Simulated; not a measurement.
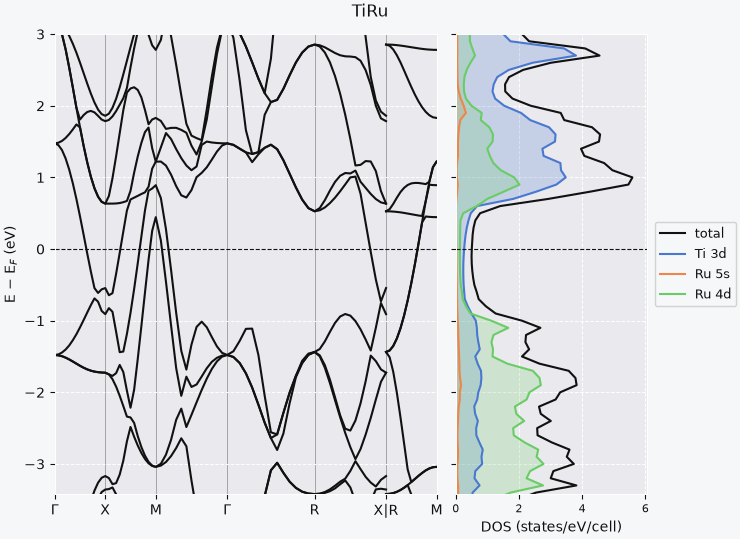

Write a caption that states what the plot shows.

Band structure and density of states of TiRu, space group Pm-3m (No. 221), 2 atoms in the cell. Method: DFT PBEsol, scalar-relativistic, plane waves, PAW, no spin polarisation, 18×18×18 k mesh, Gaussian smearing of 0.1 eV. Energies are counted from the Fermi level. The partial curves are projected on Löwdin-orthogonalised atomic shells.

A metal: 3 bands cross the Fermi level along this path. Bands cross the Fermi level on Γ–X, X–M, M–Γ, R–X and R–M, and not on Γ–R. At M the nearest levels lie 3.04 eV below and 0.45 eV above the Fermi level. The density of states at the Fermi level is about 0.51 per eV and cell (mean within 0.25 eV), or 0.26 per atom.

The cell is at −8 GPa in this functional.

Time and hardware: the PBEsol single point behind this (2 atoms in its input) took 37 s on one thread of AMD EPYC (Zen 3), with a peak memory of 0.44 GiB. The host was shared, so the time is rough. The program was a development build.
